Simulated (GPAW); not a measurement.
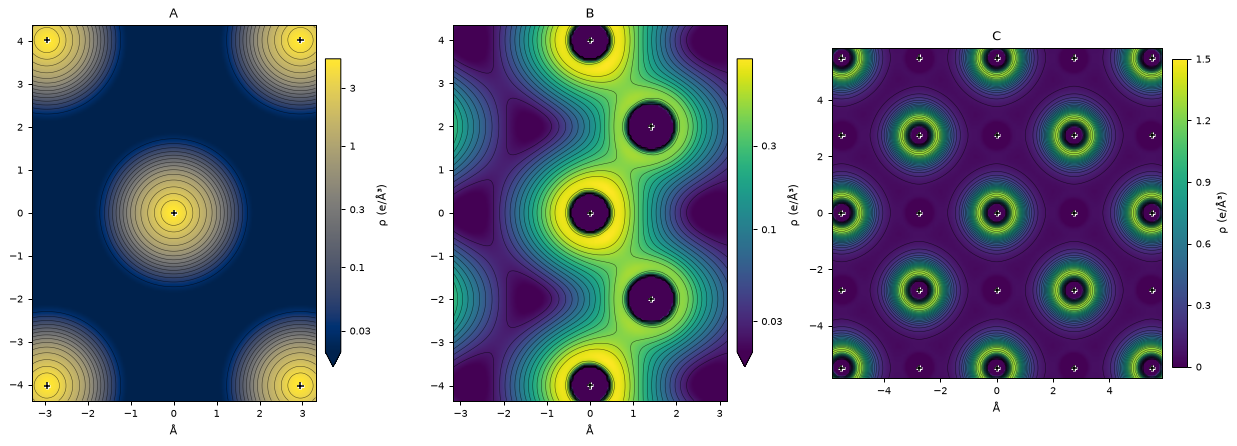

The valence charge density (pseudo) of 3 systems, each on a plane through atoms (crosses mark nuclei in the plane).

Level of theory: GPAW, Kohn-Sham DFT of a periodic cell, PBE, GPAW PAW data sets (gpaw-data 1.2.1).

System 1: GaAs, the (011) plane of the conventional cell. Space group F-43m; computed pressure about 4 GPa in this cell.

```
As Ga
1.0
     5.65370    0.00000    0.00000
     0.00000    0.00000   -5.65370
     0.00000    5.65370    0.00000
As Ga
4 4
Direct
  0.75000 0.75000 0.25000
  0.25000 0.75000 0.75000
  0.25000 0.25000 0.25000
  0.75000 0.25000 0.75000
  0.50000 0.50000 0.00000
  0.00000 0.50000 0.50000
  0.00000 0.00000 0.00000
  0.50000 0.00000 0.50000
```

System 2: Rb, the (011̄) plane of the conventional cell. Space group I4/mmm; a structure from a database of computed crystals, not necessarily the ambient phase.

```
CELL_PARAMETERS angstrom
5.90902 0.00000 0.00000
0.00000 5.90902 0.00000
0.00000 0.00000 5.46169
ATOMIC_POSITIONS crystal
Rb 0.00000 0.00000 0.00000
Rb 0.50000 0.50000 0.50000
```

System 3: LiBr, the (010) plane of the conventional cell. Space group Fm-3m.

```
CELL_PARAMETERS angstrom
5.50130 0.00000 0.00000
0.00000 5.50130 0.00000
0.00000 0.00000 5.50130
ATOMIC_POSITIONS crystal
Br 0.50000 0.00000 0.00000
Br 0.00000 0.50000 0.00000
Br 0.00000 0.00000 0.50000
Br 0.50000 0.50000 0.50000
Li 0.00000 0.00000 0.00000
Li 0.50000 0.50000 0.00000
Li 0.50000 0.00000 0.50000
Li 0.00000 0.50000 0.50000
```

Question: Which map belongs to which system?

Answer: Panel A is system 2, Rb: the plane holds Rb. Rb–Rb (4.99 Å): ρ is about 0.01 e/Å³ halfway. Panel B is system 1, GaAs: the plane holds As and Ga. Ga–As (2.45 Å): ρ at the midpoint is about 0.49 e/Å³. Panel C is system 3, LiBr: the plane holds Br and Li. Li–Br (2.75 Å): ρ is about 0.2 e/Å³ halfway.

Run times: 3 timed runs behind this (PBE single point) took 4.8 to 19 s of wall time each, on one thread of various AMD EPYC, Arm Neoverse and Intel Xeon processors. The hosts were shared, so the times are rough.
